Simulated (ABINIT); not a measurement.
## Geometry relaxation of C (part 2 of 2)

The same run, continued: C (Fd-3m, 2 atoms in the cell); Kohn-Sham DFT of a periodic cell, LDA, PseudoDojo NC SR LDA v0.4.1 standard, no spin polarisation (ABINIT 10.8.3); cutoff 1115.67 eV, 10×10×10 k-mesh, fermi-dirac of 0.05 eV. The structure derives from an entry of the Crystallography Open Database.

Geometry of the input (Å; fractional positions):
```
0.0000  1.7834  1.7834
1.7834  0.0000  1.7834
1.7834  1.7834  0.0000
C  0.7500  0.7500  0.7500
C  0.5000  0.5000  0.5000
```

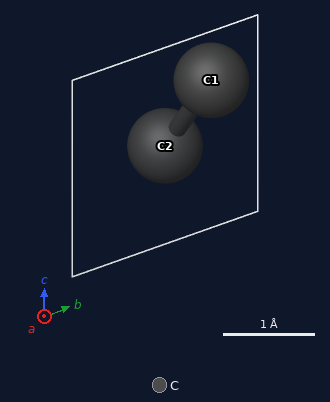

The geometry at step 2 of the log (ball-and-stick view of the cell of the calculation, along the a axis; atoms are numbered from 1 in the order of the input).

What the program printed, continued
```
--- !ResultsGS
iteration_state: {dtset: 1, itime: 2, icycle: 1, }
comment   : Summary of ground state results
lattice_vectors:
- [  0.0000000,   3.3325861,   3.3325861, ]
- [  3.3325861,   0.0000000,   3.3325861, ]
- [  3.3325861,   3.3325861,   0.0000000, ]
lattice_lengths: [   4.71299,    4.71299,    4.71299, ]
lattice_angles: [ 60.000,  60.000,  60.000, ] # degrees, (23, 13, 12)
lattice_volume:   7.4024269E+01
convergence: {deltae:  1.776E-15, res2:  1.384E-13, residm:  7.002E-11, diffor: null, }
etotal    :  -1.20643567E+01
entropy   :   0.00000000E+00
fermie    :   4.94027452E-01
cartesian_stress_tensor: # hartree/bohr^3
- [ -1.44983656E-04,   0.00000000E+00,   0.00000000E+00, ]
- [  0.00000000E+00,  -1.44983656E-04,   0.00000000E+00, ]
- [  0.00000000E+00,   0.00000000E+00,  -1.44983656E-04, ]
pressure_GPa:   4.2656E+00
xred      :
- [  7.5000E-01,   7.5000E-01,   7.5000E-01,  C]
- [  5.0000E-01,   5.0000E-01,   5.0000E-01,  C]
cartesian_forces: # hartree/bohr
- [ -0.00000000E+00,  -0.00000000E+00,  -0.00000000E+00, ]
- [ -0.00000000E+00,  -0.00000000E+00,  -0.00000000E+00, ]
force_length_stats: {min:   0.00000000E+00, max:   0.00000000E+00, mean:   0.00000000E+00, }
...

 Integrated electronic density in atomic spheres:
 ------------------------------------------------
 Atom  Sphere_radius  Integrated_density
    1        2.00000          4.76775707
    2        2.00000          4.78404897

---OUTPUT-----------------------------------------------------------------------

 Cartesian coordinates (xcart) [bohr]
  4.99887913738357E+00  4.99887913738357E+00  4.99887913738357E+00
  3.33258609158905E+00  3.33258609158905E+00  3.33258609158905E+00
 Reduced coordinates (xred)
  7.50000000000000E-01  7.50000000000000E-01  7.50000000000000E-01
  5.00000000000000E-01  5.00000000000000E-01  5.00000000000000E-01
 Cartesian forces (fcart) [Ha/bohr]; max,rms= 0.00000E+00 0.00000E+00 (free atoms)
 -0.00000000000000E+00 -0.00000000000000E+00 -0.00000000000000E+00
 -0.00000000000000E+00 -0.00000000000000E+00 -0.00000000000000E+00
 Gradient of E wrt nuclear positions in reduced coordinates (gred)
  0.00000000000000E+00  0.00000000000000E+00  0.00000000000000E+00
  0.00000000000000E+00  0.00000000000000E+00  0.00000000000000E+00
 Scale of Primitive Cell (acell) [bohr]
  4.71298844850118E+00  4.71298844850118E+00  4.71298844850118E+00
 Real space primitive translations (rprimd) [bohr]
  0.00000000000000E+00  3.33258609158905E+00  3.33258609158905E+00
  3.33258609158905E+00  0.00000000000000E+00  3.33258609158905E+00
  3.33258609158905E+00  3.33258609158905E+00  0.00000000000000E+00
 Unitary Cell Volume (ucvol) [Bohr^3]=  7.40242691243584E+01
 Angles (23,13,12)= [degrees]
  6.00000000000000E+01  6.00000000000000E+01  6.00000000000000E+01
 Lengths [Bohr]
  4.71298844850118E+00  4.71298844850118E+00  4.71298844850118E+00
 Stress tensor in cartesian coordinates (strten) [Ha/bohr^3]
 -1.44983656275131E-04  0.00000000000000E+00  0.00000000000000E+00
  0.00000000000000E+00 -1.44983656275126E-04  0.00000000000000E+00
  0.00000000000000E+00  0.00000000000000E+00 -1.44983656275124E-04
 Total energy (etotal) [Ha]= -1.20643566800681E+01

 Difference of energy with previous step (new-old):
           Absolute (Ha)=-3.02158E-04
           Relative     =-2.50458E-05

--- Iteration: ( 3/50) Internal Cycle: (1/1)
--------------------------------------------------------------------------------

---SELF-CONSISTENT-FIELD CONVERGENCE--------------------------------------------

--- !BeginCycle
iteration_state: {dtset: 1, itime: 3, icycle: 1, }
solver: {iscf: 7, nstep: 80, nline: 4, wfoptalg: 0, }
tolerances: {tolvrs: 1.00E-12, }
...

     iter   Etot(hartree)      deltaE(h)  residm     vres2
 ETOT  1  -12.064385166346    -1.206E+01 1.604E-07 1.775E-01
 ETOT  2  -12.064404690477    -1.952E-05 9.402E-08 7.350E-04
 ETOT  3  -12.064404748066    -5.759E-08 1.589E-08 2.568E-05
 ETOT  4  -12.064404749716    -1.650E-09 1.437E-09 1.783E-08
 ETOT  5  -12.064404749717    -9.450E-13 4.471E-11 1.453E-11
 ETOT  6  -12.064404749717     1.386E-13 3.913E-12 1.675E-14

 At SCF step    6       vres2   =  1.67E-14 < tolvrs=  1.00E-12 =>converged.

 Cartesian components of stress tensor (hartree/bohr^3)
  sigma(1 1)=  3.81461878E-06  sigma(3 2)=  0.00000000E+00
  sigma(2 2)=  3.81461878E-06  sigma(3 1)=  0.00000000E+00
  sigma(3 3)=  3.81461878E-06  sigma(2 1)=  0.00000000E+00

--- !ResultsGS
iteration_state: {dtset: 1, itime: 3, icycle: 1, }
comment   : Summary of ground state results
lattice_vectors:
- [  0.0000000,   3.3428720,   3.3428720, ]
- [  3.3428720,   0.0000000,   3.3428720, ]
- [  3.3428720,   3.3428720,   0.0000000, ]
lattice_lengths: [   4.72753,    4.72753,    4.72753, ]
lattice_angles: [ 60.000,  60.000,  60.000, ] # degrees, (23, 13, 12)
lattice_volume:   7.4711808E+01
convergence: {deltae:  1.386E-13, res2:  1.675E-14, residm:  3.913E-12, diffor: null, }
etotal    :  -1.20644047E+01
entropy   :   0.00000000E+00
fermie    :   4.87311099E-01
cartesian_stress_tensor: # hartree/bohr^3
- [  3.81461878E-06,   0.00000000E+00,   0.00000000E+00, ]
- [  0.00000000E+00,   3.81461878E-06,   0.00000000E+00, ]
- [  0.00000000E+00,   0.00000000E+00,   3.81461878E-06, ]
pressure_GPa:  -1.1223E-01
xred      :
- [  7.5000E-01,   7.5000E-01,   7.5000E-01,  C]
- [  5.0000E-01,   5.0000E-01,   5.0000E-01,  C]
cartesian_forces: # hartree/bohr
- [ -0.00000000E+00,  -0.00000000E+00,  -0.00000000E+00, ]
- [ -0.00000000E+00,  -0.00000000E+00,  -0.00000000E+00, ]
force_length_stats: {min:   0.00000000E+00, max:   0.00000000E+00, mean:   0.00000000E+00, }
...

 Integrated electronic density in atomic spheres:
 ------------------------------------------------
 Atom  Sphere_radius  Integrated_density
    1        2.00000          4.74289153
    2        2.00000          4.75741902

---OUTPUT-----------------------------------------------------------------------

 Cartesian coordinates (xcart) [bohr]
  5.01430802289793E+00  5.01430802289793E+00  5.01430802289793E+00
  3.34287201526529E+00  3.34287201526529E+00  3.34287201526529E+00
 Reduced coordinates (xred)
  7.50000000000000E-01  7.50000000000000E-01  7.50000000000000E-01
  5.00000000000000E-01  5.00000000000000E-01  5.00000000000000E-01
 Cartesian forces (fcart) [Ha/bohr]; max,rms= 0.00000E+00 0.00000E+00 (free atoms)
 -0.00000000000000E+00 -0.00000000000000E+00 -0.00000000000000E+00
 -0.00000000000000E+00 -0.00000000000000E+00 -0.00000000000000E+00
 Gradient of E wrt nuclear positions in reduced coordinates (gred)
  0.00000000000000E+00  0.00000000000000E+00  0.00000000000000E+00
  0.00000000000000E+00  0.00000000000000E+00  0.00000000000000E+00
 Scale of Primitive Cell (acell) [bohr]
  4.72753494126565E+00  4.72753494126565E+00  4.72753494126565E+00
 Real space primitive translations (rprimd) [bohr]
  0.00000000000000E+00  3.34287201526529E+00  3.34287201526529E+00
  3.34287201526529E+00  0.00000000000000E+00  3.34287201526529E+00
  3.34287201526529E+00  3.34287201526529E+00  0.00000000000000E+00
 Unitary Cell Volume (ucvol) [Bohr^3]=  7.47118076677125E+01
 Angles (23,13,12)= [degrees]
  6.00000000000000E+01  6.00000000000000E+01  6.00000000000000E+01
 Lengths [Bohr]
  4.72753494126565E+00  4.72753494126565E+00  4.72753494126565E+00
 Stress tensor in cartesian coordinates (strten) [Ha/bohr^3]
  3.81461877958095E-06  0.00000000000000E+00  0.00000000000000E+00
  0.00000000000000E+00  3.81461877957748E-06  0.00000000000000E+00
  0.00000000000000E+00  0.00000000000000E+00  3.81461877957748E-06
 Total energy (etotal) [Ha]= -1.20644047497168E+01

 Difference of energy with previous step (new-old):
           Absolute (Ha)=-4.80696E-05
           Relative     =-3.98443E-06

--- Iteration: ( 4/50) Internal Cycle: (1/1)
--------------------------------------------------------------------------------

---SELF-CONSISTENT-FIELD CONVERGENCE--------------------------------------------

--- !BeginCycle
iteration_state: {dtset: 1, itime: 4, icycle: 1, }
solver: {iscf: 7, nstep: 80, nline: 4, wfoptalg: 0, }
tolerances: {tolvrs: 1.00E-12, }
...

     iter   Etot(hartree)      deltaE(h)  residm     vres2
 ETOT  1  -12.064404771405    -1.206E+01 9.165E-10 1.178E-04
 ETOT  2  -12.064404784339    -1.293E-08 6.215E-11 4.879E-07
 ETOT  3  -12.064404784377    -3.796E-11 1.170E-11 1.703E-08
 ETOT  4  -12.064404784378    -1.187E-12 9.387E-13 1.152E-11
 ETOT  5  -12.064404784378     7.994E-14 2.976E-14 9.214E-15

 At SCF step    5       vres2   =  9.21E-15 < tolvrs=  1.00E-12 =>converged.

 Cartesian components of stress tensor (hartree/bohr^3)
  sigma(1 1)=  5.80314808E-08  sigma(3 2)=  0.00000000E+00
  sigma(2 2)=  5.80314808E-08  sigma(3 1)=  0.00000000E+00
  sigma(3 3)=  5.80314808E-08  sigma(2 1)=  0.00000000E+00

--- !ResultsGS
iteration_state: {dtset: 1, itime: 4, icycle: 1, }
comment   : Summary of ground state results
lattice_vectors:
- [  0.0000000,   3.3426059,   3.3426059, ]
- [  3.3426059,   0.0000000,   3.3426059, ]
- [  3.3426059,   3.3426059,   0.0000000, ]
lattice_lengths: [   4.72716,    4.72716,    4.72716, ]
lattice_angles: [ 60.000,  60.000,  60.000, ] # degrees, (23, 13, 12)
lattice_volume:   7.4693969E+01
convergence: {deltae:  7.994E-14, res2:  9.214E-15, residm:  2.976E-14, diffor: null, }
etotal    :  -1.20644048E+01
entropy   :   0.00000000E+00
fermie    :   4.87483990E-01
cartesian_stress_tensor: # hartree/bohr^3
- [  5.80314808E-08,   0.00000000E+00,   0.00000000E+00, ]
- [  0.00000000E+00,   5.80314808E-08,   0.00000000E+00, ]
- [  0.00000000E+00,   0.00000000E+00,   5.80314808E-08, ]
pressure_GPa:  -1.7073E-03
xred      :
- [  7.5000E-01,   7.5000E-01,   7.5000E-01,  C]
- [  5.0000E-01,   5.0000E-01,   5.0000E-01,  C]
cartesian_forces: # hartree/bohr
- [ -0.00000000E+00,  -0.00000000E+00,  -0.00000000E+00, ]
- [ -0.00000000E+00,  -0.00000000E+00,  -0.00000000E+00, ]
force_length_stats: {min:   0.00000000E+00, max:   0.00000000E+00, mean:   0.00000000E+00, }
...

 Integrated electronic density in atomic spheres:
 ------------------------------------------------
 Atom  Sphere_radius  Integrated_density
    1        2.00000          4.74286152
    2        2.00000          4.75738758

---OUTPUT-----------------------------------------------------------------------

 Cartesian coordinates (xcart) [bohr]
  5.01390890654594E+00  5.01390890654594E+00  5.01390890654594E+00
  3.34260593769729E+00  3.34260593769729E+00  3.34260593769729E+00
 Reduced coordinates (xred)
  7.50000000000000E-01  7.50000000000000E-01  7.50000000000000E-01
  5.00000000000000E-01  5.00000000000000E-01  5.00000000000000E-01
 Cartesian forces (fcart) [Ha/bohr]; max,rms= 0.00000E+00 0.00000E+00 (free atoms)
 -0.00000000000000E+00 -0.00000000000000E+00 -0.00000000000000E+00
 -0.00000000000000E+00 -0.00000000000000E+00 -0.00000000000000E+00
 Gradient of E wrt nuclear positions in reduced coordinates (gred)
  0.00000000000000E+00  0.00000000000000E+00  0.00000000000000E+00
  0.00000000000000E+00  0.00000000000000E+00  0.00000000000000E+00
 Scale of Primitive Cell (acell) [bohr]
  4.72715865076035E+00  4.72715865076035E+00  4.72715865076035E+00
 Real space primitive translations (rprimd) [bohr]
  0.00000000000000E+00  3.34260593769729E+00  3.34260593769729E+00
  3.34260593769729E+00  0.00000000000000E+00  3.34260593769729E+00
  3.34260593769729E+00  3.34260593769729E+00  0.00000000000000E+00
 Unitary Cell Volume (ucvol) [Bohr^3]=  7.46939689167109E+01
 Angles (23,13,12)= [degrees]
  6.00000000000000E+01  6.00000000000000E+01  6.00000000000000E+01
 Lengths [Bohr]
  4.72715865076035E+00  4.72715865076035E+00  4.72715865076035E+00
 Stress tensor in cartesian coordinates (strten) [Ha/bohr^3]
  5.80314807856891E-08  0.00000000000000E+00  0.00000000000000E+00
  0.00000000000000E+00  5.80314807839544E-08  0.00000000000000E+00
  0.00000000000000E+00  0.00000000000000E+00  5.80314807856891E-08
 Total energy (etotal) [Ha]= -1.20644047843777E+01

 Difference of energy with previous step (new-old):
           Absolute (Ha)=-3.46609E-08
           Relative     =-2.87299E-09

 At Broyd/MD step   4, gradients are converged :
  max grad (force/stress) = 5.8031E-06 < tolmxf= 2.0000E-05 ha/bohr (free atoms)

================================================================================

 ----iterations are completed or convergence reached----

 Mean square residual over all n,k,spin=   25.336E-17; max=  29.758E-15
 reduced coordinates (array xred) for    2 atoms
       0.750000000000      0.750000000000      0.750000000000
       0.500000000000      0.500000000000      0.500000000000
 rms dE/dt=  0.0000E+00; max dE/dt=  0.0000E+00; dE/dt below (all hartree)
    1       0.000000000000      0.000000000000      0.000000000000
    2       0.000000000000      0.000000000000      0.000000000000

 cartesian coordinates (angstrom) at end:
    1      2.65324632908770     2.65324632908770     2.65324632908770
    2      1.76883088605846     1.76883088605846     1.76883088605846

 cartesian forces (hartree/bohr) at end:
    1     -0.00000000000000    -0.00000000000000    -0.00000000000000
    2     -0.00000000000000    -0.00000000000000    -0.00000000000000
 frms,max,avg= 0.0000000E+00 0.0000000E+00   0.000E+00  0.000E+00  0.000E+00 h/b

 cartesian forces (eV/Angstrom) at end:
    1     -0.00000000000000    -0.00000000000000    -0.00000000000000
    2     -0.00000000000000    -0.00000000000000    -0.00000000000000
 frms,max,avg= 0.0000000E+00 0.0000000E+00   0.000E+00  0.000E+00  0.000E+00 e/A
 length scales=  4.727158650760  4.727158650760  4.727158650760 bohr
              =  2.501504628608  2.501504628608  2.501504628608 angstroms
 Fermi (or HOMO) energy (hartree) =   0.48748   Average Vxc (hartree)=  -0.50868
 Eigenvalues (hartree) for nkpt=  47  k points:
 kpt#   1, nband=  8, wtk=  0.00100, kpt=  0.0000  0.0000  0.0000 (reduced coord)
  -0.41430    0.38242    0.38242    0.38242    0.58930    0.58930    0.58930    0.89987
      occupation numbers for kpt#   1
   2.00000    2.00000    2.00000    2.00000    0.00000    0.00000    0.00000    0.00000
 prteigrs : prtvol=0 or 1, do not print more k-points.

--- !EnergyTerms
iteration_state     : {dtset: 1, itime: 4, icycle: 1, }
comment             : Components of total free energy in Hartree
kinetic             :  8.60611276647482E+00
hartree             :  9.44647287820862E-01
xc                  : -4.35417759925826E+00
Ewald energy        : -1.28924513258126E+01
psp_core            :  9.32022779717339E-01
local_psp           : -4.63143738392773E+00
non_local_psp       : -6.69121309392126E-01
internal            : -1.20644047843777E+01
'-kT*entropy'       : -7.99621018292605E-17
total_energy        : -1.20644047843777E+01
total_energy_eV     : -3.28289178415564E+02
band_energy         :  3.91226482623086E-01
...

 Cartesian components of stress tensor (hartree/bohr^3)
  sigma(1 1)=  5.80314808E-08  sigma(3 2)=  0.00000000E+00
  sigma(2 2)=  5.80314808E-08  sigma(3 1)=  0.00000000E+00
  sigma(3 3)=  5.80314808E-08  sigma(2 1)=  0.00000000E+00

-Cartesian components of stress tensor (GPa)         [Pressure= -1.7073E-03 GPa]
- sigma(1 1)=  1.70734511E-03  sigma(3 2)=  0.00000000E+00
- sigma(2 2)=  1.70734511E-03  sigma(3 1)=  0.00000000E+00
- sigma(3 3)=  1.70734511E-03  sigma(2 1)=  0.00000000E+00

== END DATASET(S) ==============================================================
================================================================================

 -outvars: echo values of variables after computation  --------
            acell      4.7271586508E+00  4.7271586508E+00  4.7271586508E+00 Bohr
           etotal     -1.2064404784E+01
            fcart     -0.0000000000E+00 -0.0000000000E+00 -0.0000000000E+00
                      -0.0000000000E+00 -0.0000000000E+00 -0.0000000000E+00
            rprim      0.0000000000E+00  7.0710678119E-01  7.0710678119E-01
                       7.0710678119E-01  0.0000000000E+00  7.0710678119E-01
                       7.0710678119E-01  7.0710678119E-01  0.0000000000E+00
           strten      5.8031480786E-08  5.8031480784E-08  5.8031480786E-08
                       0.0000000000E+00  0.0000000000E+00  0.0000000000E+00
           xangst      2.6532463291E+00  2.6532463291E+00  2.6532463291E+00
                       1.7688308861E+00  1.7688308861E+00  1.7688308861E+00
             xred      7.5000000000E-01  7.5000000000E-01  7.5000000000E-01
                       5.0000000000E-01  5.0000000000E-01  5.0000000000E-01
 Calculation completed.
```

Trajectory as extended XYZ (Å, eV, eV/Å), 4 frames, from step=0 to step=3
```
2
Lattice="0.0000 1.7834 1.7834 1.7834 0.0000 1.7834 1.7834 1.7834 0.0000" Properties=species:S:1:pos:R:3:forces:R:3 step=0 energy=-328.27965
C     2.6751    2.6751    2.6751    0.0000   0.0000   0.0000
C     1.7834    1.7834    1.7834    0.0000   0.0000   0.0000
2
Lattice="0.0000 1.7635 1.7635 1.7635 0.0000 1.7635 1.7635 1.7635 0.0000" Properties=species:S:1:pos:R:3:forces:R:3 step=1 energy=-328.28787
C     2.6453    2.6453    2.6453    0.0000   0.0000   0.0000
C     1.7635    1.7635    1.7635    0.0000   0.0000   0.0000
2
Lattice="0.0000 1.7690 1.7690 1.7690 0.0000 1.7690 1.7690 1.7690 0.0000" Properties=species:S:1:pos:R:3:forces:R:3 step=2 energy=-328.28918
C     2.6535    2.6535    2.6535    0.0000   0.0000   0.0000
C     1.7690    1.7690    1.7690    0.0000   0.0000   0.0000
2
Lattice="0.0000 1.7688 1.7688 1.7688 0.0000 1.7688 1.7688 1.7688 0.0000" Properties=species:S:1:pos:R:3:forces:R:3 step=3 energy=-328.28918
C     2.6532    2.6532    2.6532    0.0000   0.0000   0.0000
C     1.7688    1.7688    1.7688    0.0000   0.0000   0.0000
```

Summary

```json
{"quantity": "outcome", "value": "converged"}
{"quantity": "space group (tolerance 0.01 Å)", "value": "Fd-3m (227)"}
{"quantity": "electrons treated", "value": "8"}
{"quantity": "free energy", "value": "−328.2892 eV"}
{"quantity": "Fermi energy", "value": "13.265 eV"}
{"quantity": "gap on the k-point mesh", "value": "4.24 eV"}
{"quantity": "pressure", "value": "0.00 GPa"}
{"quantity": "final volume", "value": "11.07 Å³"}
{"quantity": "largest force (length of the vector) at the end", "value": "under 0.001 eV/Å"}
{"quantity": "final cell", "value": "a = 2.502 Å, b = 2.502 Å, c = 2.502 Å, α = 60.00°, β = 60.00°, γ = 60.00°"}
{"quantity": "hardware", "value": "1 thread of AMD EPYC (Zen 3), 189 GiB of memory available, shared host"}
```
